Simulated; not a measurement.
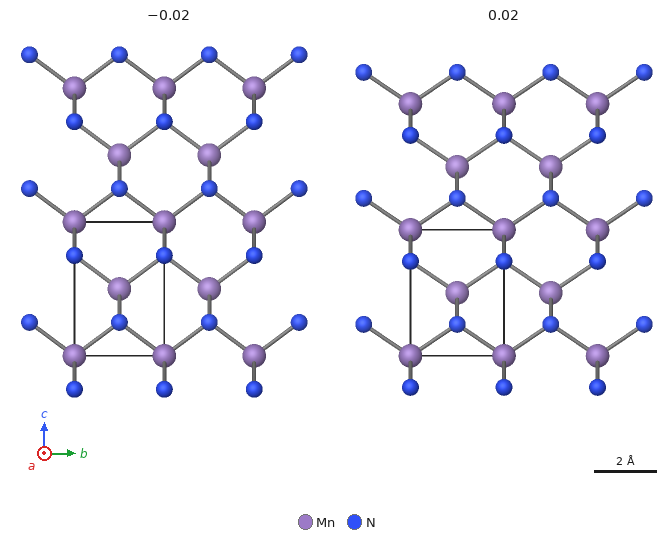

A crystal of MnN (set up in F-43m), under biaxial strain in the a–b plane (c relaxed, atoms fixed by symmetry), with energies (extrapolated to zero smearing) counted from the relaxed crystal, which is the row at zero; the cubic crystal is set up in a tetragonal cell with a = a(cubic)/√2 and c = a(cubic). The picture shows the first and the last member. Style: ball-and-stick. Shown: the cell of the calculation, repeated 1 × 2 × 2 with one cell outlined, along the a axis.

Computed with an electronic-structure code: DFT PBEsol, scalar-relativistic, plane waves, PAW. (plane-wave cutoff 420 eV; k-point mesh 14 × 14 × 10; occupations gaussian; smearing width 0.1 eV; no spin polarisation; force threshold 0.008 eV/Å)

```csv
strain,energy (meV/atom),a (Å),c (Å)
−0.02,4.84,2.912,4.335
−0.01,1.30,2.942,4.267
0.0,0.00,2.972,4.202
0.01,?,?,?
0.02,5.84,3.031,4.083
```

> Fill in the missing row.

A parabola through three neighbouring rows (−0.01, 0.0, 0.02) gives, with Lagrange weights, (−0.3333)(1.30) + (1.0000)(0.00) + (0.3333)(5.84) = 1.51 meV/atom. The calculation gives 1.38 meV/atom (a = 3.001 Å, c = 4.141 Å). The estimate is 0.13 meV/atom too high. From the first member to the last: Mn–N 1.815 → 1.827 Å.

The whole series:

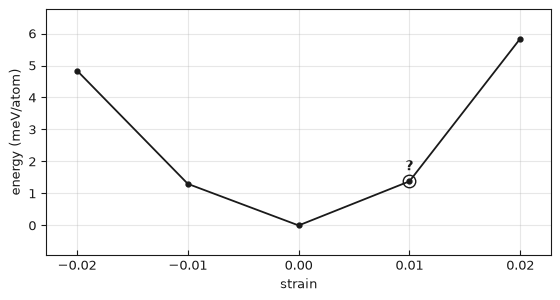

Wall time of the runs with 4 atoms in the input, where recorded: PBEsol single point, 9.6 s; PBEsol cell relaxation (4 runs), 2.4 to 3.1 min each. They ran on one thread (processor not recorded). Each time covers all that its run computed. The program was a development build.
